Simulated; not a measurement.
**Band-structure calculation of RbLuS2**

RbLuS2 (4 atoms in the cell), computed with DFT, PBE, plane waves, PAW, no spin polarisation.

The structure derives from an entry of the Crystallography Open Database. The geometry comes from this level: r2SCAN (a point of a series of strains).

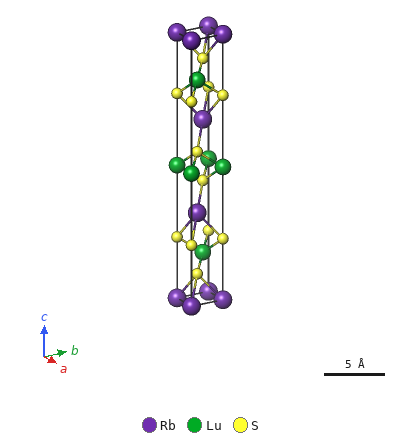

Fig. 1: The structure as given in the input (ball-and-stick view of the cell 3 times as large as that of the calculation, set on its symmetry axes, seen slightly off an axis). An atom can appear more than once, as a periodic image. Near neighbours in the periodic cell (some may lie outside the picture): Rb has 6 S at 3.30 Å; Lu has 6 S at 2.71 Å; S has 3 Lu at 2.71 Å and 3 Rb at 3.30 Å.

**Key numbers**

| quantity | value |
| --- | --- |
| outcome | converged |
| space group (tolerance 0.01 Å) | R-3m (166) |
| electrons treated | 46 |
| free energy | −19811.1791 eV |
| Fermi energy | 8.306 eV |
| gap on the k-point mesh | 2.29 eV |
| pressure | 0.85 GPa |
| largest force (length of the vector) | 0.068 eV/Å |
| hardware | 4 threads of Arm Neoverse V2, 24 GiB of memory available, shared host |
| wall time | 4.9 s (CPU time 19 s) |
| peak memory | 0.5 GiB |

**The input**
```yaml
crystal:
  lattice:
    - [1.9884272488, 1.1480190074, 7.6358285434]
    - [-1.9884272488, 1.1480190074, 7.6358285434]
    - [0.0, -2.2960380147, 7.6358285434]
  atoms:
    - { symbol: Rb, position: [0.0, 0.0, 0.0] }
    - { symbol: Lu, position: [0.5, 0.5, 0.5] }
    - { symbol: S, position: [0.2297281989, 0.2297281989, 0.2297281989] }
    - { symbol: S, position: [0.7702718011, 0.7702718011, 0.7702718011] }
kpoints:
  mp_grid: { grid: [8, 8, 8] }
  band_path:
    path:
      - [0.0, 0.0, 0.0]
      - [0.5, 0.5, 0.5]
      - [0.8182639819, 0.1817360181, 0.5]
      - [0.5, -0.1817360181, 0.1817360181]
      - [0.5, 0.0, 0.0]
      - [0.3408680091, -0.3408680091, 0.0]
      - [0.6591319909, 0.0, 0.3408680091]
      - [0.5, 0.0, 0.5]
      - [0.25, -0.375, -0.375]
      - [0.0, 0.5, 0.5]
    npoints: 1
hamiltonian:
  xc: pbe
scf:
  occupations: { method: fermi_dirac, width: 0.02 }
  n_extra_bands: 5
output:
  forces: true
  stress: true
  eigenvalues: true
  write_density: true
  write_potential: true
  elf: true
  volumetric_format: npy
```

Launched with:
```bash
dft run input.yaml --threads 4 --pin off --max-ram 4608MiB --backend cpu --events-out ev --progress --plain --runs-dir out
```

**Output**
```
basis.fft_grid_basis auto: the FFT boxes are laid along the combinations [[1, -1, 0], [0, 1, 0], [0, -1, 1]] of the cell's own vectors, 3.977, 7.974 and 3.977 Å long. The dense box has 27×54×27 points. Along the cell's own vectors, as sized, it would have 54×54×54, 4.00 times as many. Of the 12 symmetry operations that the crystal satisfies within crystal.symmetry.tolerance (time reversal apart; of a slab, those that keep its plane) the dense box along the cell's own vectors carries 12, and the one as laid loses 8 of those. basis.fft_grid_basis: typed keeps the cell's own vectors: state it where this run's energies or levels are differenced outside the engine with another run's, or held beside a run that keeps those vectors. Those combinations have planes normal to reciprocal vector 3, as the cell's own vectors have. Each planar average written beside output.write_density, output.write_potential has a row for each plane of the box: 27. The volumetric files lie along those combinations, not along the cell's own vectors: a cube or XSF file states them, and fields.json those of NumPy files.
scf.n_extra_bands = 5 over 23 filled bands (N_el = 46.0): the run solves 28 bands
Engine: dft, aarch64-unknown-linux-gnu
Pseudopotentials: kind: paw
Pseudopotential: Rb, paw, valence charge 9, recommended cutoff 420 eV (normal), Rb.paw
Pseudopotential: Lu, paw, valence charge 25, recommended cutoff 420 eV (normal), Lu.paw
Pseudopotential: S, paw, valence charge 6, recommended cutoff 420 eV (normal), S.paw
Functional definition: PBE
  parameter kappa = 0.804
  parameter beta = 0.06672455060314922
  exchange = pbe_x(kappa = kappa, mu = beta*pi^2/3)
  correlation = pbe_c(beta = beta)
Crystal: 4 atoms, lattice volume = 104.584 Å³
Basis set: ecut = 420 eV, 2035 PW (Γ), FFT grids on a1−a2, a2, −a2+a3, exchange–correlation on 54×108×54 points (8 copies of the dense FFT grid, shifted against one another)
Bands: 28, of which v1, the nominal top of the filled ones, is band 23 counted from 1 (22 counted from 0)
Symmetry: 12 space group operations
Space group: R-3m (ITA 166), of the structure as read, at distance tolerance 4.7e-5 Å
k-points: 65 of 512
Non-local potential: Rb, projectors of the file, l = 0: 3, l = 1: 2, l = 2: 2
Non-local potential: Lu, projectors of the file, l = 0: 3, l = 1: 2, l = 2: 2, l = 3: 3
Non-local potential: S, projectors of the file, l = 0: 2, l = 1: 2, l = 2: 2
PAW form: soft (Blöchl's): semilocal exchange-correlation on the pseudo side does not see the compensation charge
PAW one-centre angular grid: Rb, 110 points (default); XC on 64 Gauss nodes
PAW one-centre angular grid: Lu, 590 points (default); XC on 64 Gauss nodes
PAW one-centre angular grid: S, 110 points (default); XC on 64 Gauss nodes
Initial density: superposition of atomic densities (neutral atoms: chi_scale 0, normalization atom), corrected by the library's trained network
Initial wavefunctions: pseudopotential atomic-orbital guess
Functional: x = pbe(κ = 0.804, μ = 0.2195149727645171), c = pbe(β = 0.06672455060314922)
SCF iter   1: F=—  HF=-19811.181700 eV  |F-HF|=—  |Δ(HF+E_count)|=         —  Δρ=7.18e-4  dr2=6.96e-4  ethr=1.77e-3  ⟨swp⟩=7.9  Hψ=9801  notcnv=0
preconditioner: auto → Resta (q_TF=auto, 2.379 Å⁻¹)  ε∞=6.1  [insulator: Δε(μ)=2.276 eV  Ē_g=9.647 eV  σ=0.020 eV  W_gap=1.00  n_scr=28 (ndim 8)  ℏωp=21.8 eV  f_vac=0.052  D(μ)=0.00/eV (n_scr^D=0)  ε∞_Penn≈6.1]
SCF iter   2: F=—  HF=-19811.180077 eV  |F-HF|=—  |Δ(HF+E_count)|=   1.62e-3  Δρ=8.16e-4  dr2=4.45e-4  ethr=1.51e-6  ⟨swp⟩=4.0  Hψ=6438  notcnv=0  defer=65
SCF iter   3: F=—  HF=-19811.179075 eV  |F-HF|=—  |Δ(HF+E_count)|=   1.00e-3  Δρ=2.96e-4  dr2=1.01e-4  ethr=9.68e-7  ⟨swp⟩=3.0  Hψ=3687  notcnv=0  defer=65
SCF iter   4: F=—  HF=-19811.179027 eV  |F-HF|=—  |Δ(HF+E_count)|=   4.78e-5  Δρ=9.28e-5  dr2=9.94e-6  ethr=2.20e-7  ⟨swp⟩=3.0  Hψ=4017  notcnv=0  defer=65
SCF iter   5: F=—  HF=-19811.179061 eV  |F-HF|=—  |Δ(HF+E_count)|=   3.38e-5  Δρ=3.97e-5  dr2=1.61e-6  ethr=2.16e-8  ⟨swp⟩=2.2  Hψ=3244  notcnv=0  defer=65
SCF iter   6: F=—  HF=-19811.179061 eV  |F-HF|=—  |Δ(HF+E_count)|=   3.83e-7  Δρ=1.71e-5  dr2=1.55e-7  ethr=3.50e-9  ⟨swp⟩=2.0  Hψ=3250  notcnv=0  defer=65
SCF iter   7: F=—  HF=-19811.179060 eV  |F-HF|=—  |Δ(HF+E_count)|=   1.55e-6  Δρ=5.68e-6  dr2=2.03e-8  ethr=2.17e-10  ⟨swp⟩=18.5  Hψ=23509  notcnv=0
SCF iter   8: F=-19811.179060 eV  HF=-19811.179060 eV  |F-HF|=4.73e-11  |Δ(HF+E_count)|=   7.14e-8  Δρ=6.76e-7  dr2=7.45e-10  ethr=4.41e-11  ⟨swp⟩=11.7  Hψ=17645  notcnv=0
SCF 1 converged in 8 iterations: F = -19811.179060 eV  dr2 = 7.45e-10
  Residual-converged pass: ⟨swp⟩=1.0  Hψ=2082  notcnv=0  max |occ|·‖R‖ = 7.1e-9 eV (tolerance 1.0e-8 eV)  dr2=7.45e-10  dr2_onsite=1.04e-9  max |Δocc| = 0.0e0
  greatest PAW one-centre occupation: 0.998 electrons in one spin orbital (limit 2), on the Lu atom at site 1 (counted from 0), in its partial waves of l = 0
```

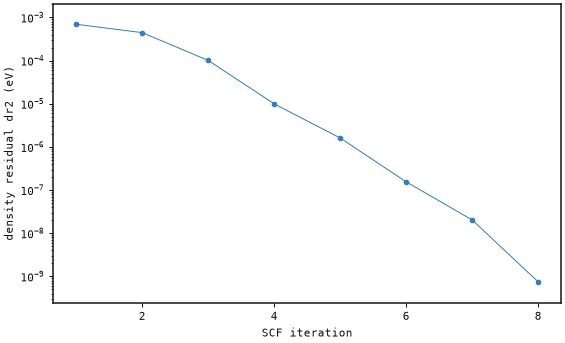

Fig. 2: Convergence of the self-consistent field: density residual dr2 against the SCF iteration. The residual falls at every step.

```
NSCF: frozen V_eff on 10 k-points
SCF converged after 8 iterations
Free energy (F): -19811.179060 eV
Harris-Foulkes:  -19811.179060 eV  (|F-HF|=4.73e-11)
Internal energy: -19811.179060 eV  (E = F + TS)
E sigma→0 (E₀):  -19811.179060 eV
Fermi energy:    8.305608 eV
--- Per-component energies (eV) ---
  E_band       = -163.900126
  E_kinetic    = 827.104275
  E_local      = -9844.977039  (includes V_loc(G=0)·N_el)
  E_nonlocal   = 805.624980
  E_hartree    = 4157.406647
  E_xc         = -545.956675
  E_vxc        = -573.948171  (∫ρ·V_xc dr)
  E_paw        = -11192.102191  (= ΣΔE_a)
  E_vpaw       = 307.482426  (= ΣTr[D̂ρ^β])
  E_aug_tail   = 0.000034  (compensation charges beyond the density's cutoff)
  E_ewald      = -4018.279090
  E_smearing   = -0.000000  (= −TS)
  E_closure    = -0.000000  (closes the sum)
  Σ components = -19811.179060   (vs F -19811.179060, Δ=0.00e0)
--- Forces (eV/Å), atoms counted from 1 ---
  atom   1  Rb    -0.00000000     0.00000000     0.00000000
  atom   2  Lu     0.00000000     0.00000000     0.00000000
  atom   3  S      0.00000000     0.00000000     0.06787538
  atom   4  S      0.00000000    -0.00000000    -0.06787538
  max |Σ_I F_I| component: 1.31e-31 eV/Å
--- Stress (GPa, compression-positive) ---
        0.901129       0.000000       0.000000
        0.000000       0.901129      -0.000000
        0.000000      -0.000000       0.750670
  P = ⅓ Tr σ = 0.8510 GPa (8.510 kbar)
--- Band table (eV; the first three rows and the last of 65) ---
  k-point 0: bands = ["-47.8178", "-18.9275", "-18.5602", "-18.4496", "-18.4496", "-4.5609", "-4.1562", "-2.8167", "-2.8167", "-2.4053", "3.4114", "3.4114", "3.4313", "3.4499", "3.4675", "3.4675", "3.5000", "3.9265", "5.4468", "5.4468", "6.8789", "7.1585", "7.1585", "10.3234", "10.8744", "10.9077", "10.9077", "12.7397"]
  k-point 1: bands = ["-47.8173", "-18.9186", "-18.5565", "-18.4676", "-18.4535", "-4.4742", "-4.1065", "-2.8986", "-2.8395", "-2.4625", "3.4087", "3.4163", "3.4352", "3.4515", "3.4554", "3.4669", "3.4921", "4.1172", "5.2682", "5.5018", "6.4637", "6.8903", "6.9591", "10.6390", "10.7400", "11.2457", "11.4878", "12.3875"]
  k-point 2: bands = ["-47.8164", "-18.8970", "-18.5478", "-18.5104", "-18.4629", "-4.2602", "-4.0089", "-3.0507", "-2.8937", "-2.5931", "3.4070", "3.4271", "3.4330", "3.4507", "3.4593", "3.4662", "3.4765", "4.4196", "4.9509", "5.4987", "5.6188", "6.5811", "6.7373", "10.2870", "11.4278", "11.9314", "12.0869", "12.7686"]
  k-point 64: bands = ["-47.8178", "-18.9284", "-18.5592", "-18.4496", "-18.4496", "-4.8071", "-3.6648", "-2.8168", "-2.8168", "-2.7012", "3.4091", "3.4107", "3.4107", "3.4497", "3.4674", "3.4674", "3.5000", "4.3870", "5.4851", "5.4851", "6.0806", "7.0685", "7.0685", "10.9359", "10.9721", "10.9721", "11.1913", "12.5328"]
```

**File bands.tsv**
```
# k_distance	band_0	band_1	band_2	band_3	band_4	band_5	band_6	band_7	band_8	band_9	band_10	band_11	band_12	band_13	band_14	band_15	band_16	band_17	band_18	band_19	band_20	band_21	band_22	band_23	band_24	band_25	band_26	band_27
# fermi_ev = 8.305608
# lock_threshold_ev = 1e-6
# [0, 0, 0] at k_distance = 0.000000
# [0.5, 0.5, 0.5] at k_distance = 0.411428
# [0.8182639819, 0.1817360181, 0.5] at k_distance = 1.417103
# [0.5, -0.1817360181, 0.1817360181] at k_distance = 1.703520
# [0.5, 0, 0] at k_distance = 2.277783
# [0.3408680091, -0.3408680091, 0] at k_distance = 2.833904
# [0.6591319909, 0, 0.3408680091] at k_distance = 3.111271
# [0.5, 0, 0.5] at k_distance = 3.614109
# [0.25, -0.375, -0.375] at k_distance = 4.737213
# [0, 0.5, 0.5] at k_distance = 6.830445
# levels_relative_to = fermi_ev
# free_energy_ev = -19811.179060
# largest_residual_norms_ev = 1.122e-3 1.084e-3 7.846e-4 1.151e-3 9.248e-4 1.726e-3 1.618e-3 2.187e-3 1.381e-3 1.881e-3 1.401e-3 1.092e-3 1.326e-3 1.322e-3 1.295e-3 1.621e-3 1.071e-3 2.814e-3 7.873e-3 3.641e-3 4.870e-3 5.777e-3 4.127e-3 4.636e-3 5.302e-3 3.498e-3 7.729e-3 4.896e-3
0.000000	-56.123358	-27.233060	-26.865825	-26.755237	-26.755237	-12.866503	-12.461843	-11.122275	-11.122275	-10.710886	-4.894195	-4.894195	-4.874329	-4.855691	-4.838092	-4.838092	-4.805641	-4.379071	-2.858830	-2.858830	-1.426674	-1.147146	-1.147146	2.017763	2.568755	2.602072	2.602072	4.434120
0.411428	-56.123359	-27.233985	-26.864766	-26.755246	-26.755246	-13.112667	-11.970412	-11.122373	-11.122373	-11.006829	-4.896553	-4.894896	-4.894896	-4.855872	-4.838172	-4.838172	-4.805641	-3.918635	-2.820515	-2.820515	-2.225027	-1.237150	-1.237150	2.630289	2.666509	2.666509	2.885731	4.227204
1.417103	-56.120248	-27.164020	-26.843716	-26.837560	-26.832340	-12.217430	-12.162574	-11.355239	-11.354590	-11.210823	-4.887681	-4.861839	-4.861789	-4.856968	-4.833259	-4.830309	-4.829655	-3.942309	-3.622095	-3.405311	-2.513566	-2.461628	-2.428989	2.646605	3.482077	3.759114	4.928321	5.253038
1.703520	-56.120248	-27.164020	-26.843716	-26.837560	-26.832340	-12.217430	-12.162574	-11.355239	-11.354590	-11.210823	-4.887681	-4.861839	-4.861789	-4.856968	-4.833259	-4.830309	-4.829655	-3.942309	-3.622095	-3.405311	-2.513566	-2.461628	-2.428989	2.646605	3.482077	3.759114	4.928321	5.253038
2.277783	-56.120585	-27.171743	-26.876741	-26.839613	-26.781785	-12.486945	-11.923563	-11.488185	-11.274222	-11.127835	-4.889850	-4.873127	-4.853086	-4.845883	-4.831588	-4.829025	-4.824922	-4.473651	-3.576413	-2.598056	-2.514857	-2.379879	-2.077637	1.614916	3.116170	4.114115	4.579164	4.920381
2.833904	-56.120241	-27.163855	-26.841267	-26.837379	-26.835297	-12.199971	-12.179312	-11.353020	-11.352423	-11.215530	-4.887929	-4.861609	-4.861081	-4.857729	-4.832255	-4.830469	-4.830127	-3.943289	-3.617828	-3.411256	-2.527085	-2.483484	-2.401255	2.667931	3.590701	3.661777	4.876813	5.157521
3.111271	-56.120241	-27.163855	-26.841267	-26.837379	-26.835297	-12.199971	-12.179312	-11.353020	-11.352423	-11.215530	-4.887929	-4.861609	-4.861081	-4.857729	-4.832255	-4.830469	-4.830127	-3.943289	-3.617828	-3.411256	-2.527085	-2.483484	-2.401255	2.667931	3.590701	3.661777	4.876813	5.157521
3.614109	-56.120585	-27.171476	-26.876918	-26.839747	-26.781791	-12.362868	-12.137980	-11.455820	-11.273932	-11.056845	-4.882766	-4.871881	-4.852847	-4.845842	-4.831288	-4.828970	-4.823392	-4.710986	-3.303971	-2.822373	-2.687642	-1.968353	-1.956872	1.140540	3.513760	4.500760	4.534073	4.580392
4.737213	-56.120992	-27.180789	-26.860060	-26.842684	-26.777915	-12.346252	-12.279566	-11.401874	-11.252301	-11.027017	-4.885470	-4.876549	-4.871778	-4.850732	-4.843292	-4.834839	-4.832591	-4.345796	-3.511444	-2.786350	-2.674112	-1.912805	-1.790745	1.293210	3.719826	3.868242	4.207273	5.241719
6.830445	-56.120585	-27.171476	-26.876918	-26.839747	-26.781791	-12.362868	-12.137980	-11.455820	-11.273932	-11.056845	-4.882766	-4.871881	-4.852847	-4.845842	-4.831288	-4.828970	-4.823392	-4.710986	-3.303971	-2.822373	-2.687642	-1.968353	-1.956872	1.140540	3.513760	4.500760	4.534073	4.580392
```

**File rho_z.tsv**
```
# z_ang	rho[e/angstrom^3]
# format = dft-planar-average/11
# lattice	1.988427249	1.148019007	7.635828543
# lattice	-1.988427249	1.148019007	7.635828543
# lattice	0.000000000	-2.296038015	7.635828543
# sites	4
# site	37	0.000000000	0.000000000	0.000000000
# site	71	0.000000000	0.000000000	11.453742815
# site	16	0.000000000	0.000000000	5.262495415
# site	16	0.000000000	0.000000000	17.644990215
0.000000	3.350669e-1
0.295317	3.351264e-1
0.590634	3.323855e-1
0.885951	3.212061e-1
1.181268	2.999465e-1
1.476585	2.743292e-1
1.771902	2.552530e-1
2.067219	2.554189e-1
2.362536	2.873822e-1
2.657854	3.637695e-1
2.953171	4.952882e-1
3.248488	6.777150e-1
3.543805	8.713756e-1
3.839122	1.001068e0
4.134439	1.001068e0
4.429756	8.713756e-1
4.725073	6.777150e-1
5.020390	4.952882e-1
5.315707	3.637695e-1
5.611024	2.873822e-1
5.906341	2.554189e-1
6.201658	2.552530e-1
6.496975	2.743292e-1
6.792292	2.999465e-1
7.087609	3.212061e-1
7.382926	3.323855e-1
7.678244	3.351264e-1
```

**File v_z.tsv**
```
# z_ang	v_es[eV]	v_tot[eV]
# format = dft-planar-average/11
# xc	pbe
# density_cutoff_ev	1680
# datasets	Rb=:simpson_from_first_knot:soft	Lu=:simpson_from_first_knot:soft	S=:simpson_from_first_knot:soft
# lattice	1.988427249	1.148019007	7.635828543
# lattice	-1.988427249	1.148019007	7.635828543
# lattice	0.000000000	-2.296038015	7.635828543
# sites	4
# site	37	0.000000000	0.000000000	0.000000000
# site	71	0.000000000	0.000000000	11.453742815
# site	16	0.000000000	0.000000000	5.262495415
# site	16	0.000000000	0.000000000	17.644990215
0.000000	2.087621e0	-7.640505e0
0.295317	2.165366e0	-7.527729e0
0.590634	2.460366e0	-7.135407e0
0.885951	3.029277e0	-6.431231e0
1.181268	3.752392e0	-5.560138e0
1.476585	4.391703e0	-4.780049e0
1.771902	4.723832e0	-4.325507e0
2.067219	4.663475e0	-4.284193e0
2.362536	4.319048e0	-4.557584e0
2.657854	3.896722e0	-4.954980e0
2.953171	3.566639e0	-5.322095e0
3.248488	3.396966e0	-5.564750e0
3.543805	3.346123e0	-5.672076e0
3.839122	3.338487e0	-5.707605e0
4.134439	3.338487e0	-5.707605e0
4.429756	3.346123e0	-5.672076e0
4.725073	3.396966e0	-5.564750e0
5.020390	3.566639e0	-5.322095e0
5.315707	3.896722e0	-4.954980e0
5.611024	4.319048e0	-4.557584e0
5.906341	4.663475e0	-4.284193e0
6.201658	4.723832e0	-4.325507e0
6.496975	4.391703e0	-4.780049e0
6.792292	3.752392e0	-5.560138e0
7.087609	3.029277e0	-6.431231e0
7.382926	2.460366e0	-7.135407e0
7.678244	2.165366e0	-7.527729e0
```

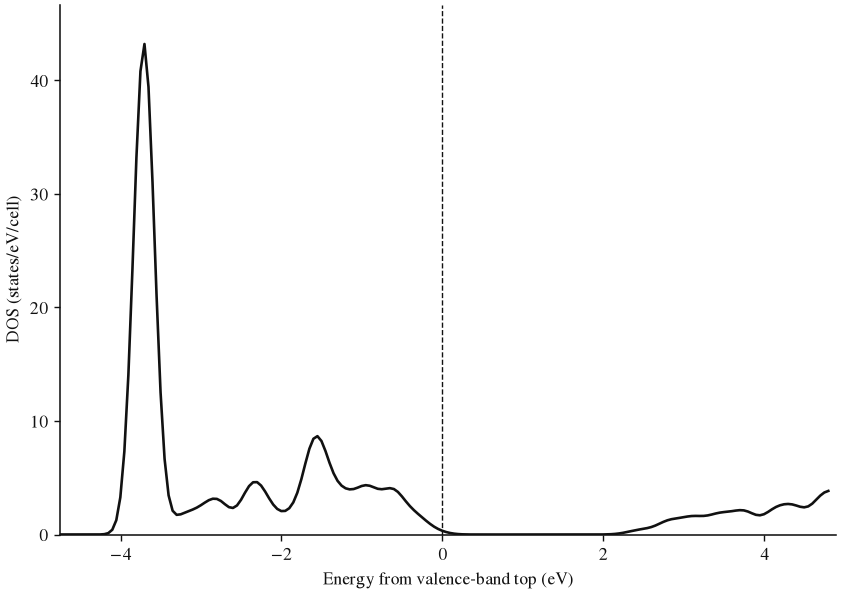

Fig. 3: Density of states (the curve is built from the levels of the k mesh with Gaussians 0.3 eV wide, which also blur the band edges), with energies from the valence-band top. There is a gap of 2.29 eV on the k-point mesh. Small ripples come from the finite k-point mesh.

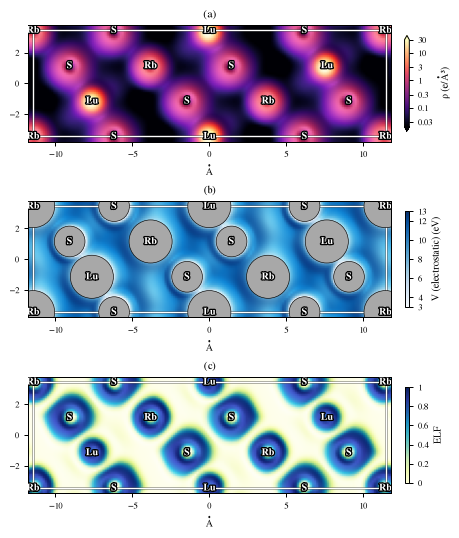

Fig. 4: (a) valence charge density (pseudo); (b) electrostatic potential energy of an electron; (c) electron localisation function on the (110) plane of the conventional cell. Grey discs, where drawn, cover atomic cores. Lu–S (2.71 Å): the density is about 0.32 e/Å³ at the midpoint; the ELF is about 0.30 at the midpoint. Away from the nuclei the density in this plane falls to 0.009 e/Å³ at its lowest. The strong features right at Rb and Lu lie inside the PAW spheres (semicore, d or f shells) and say nothing about bonding. Outside the cores the potential energy rises away from the atoms and is highest about 2.2 Å from the nearest atoms; outside the discs it spans about 9 eV, and its zero is arbitrary. The fields are those of the smooth PAW valence density.
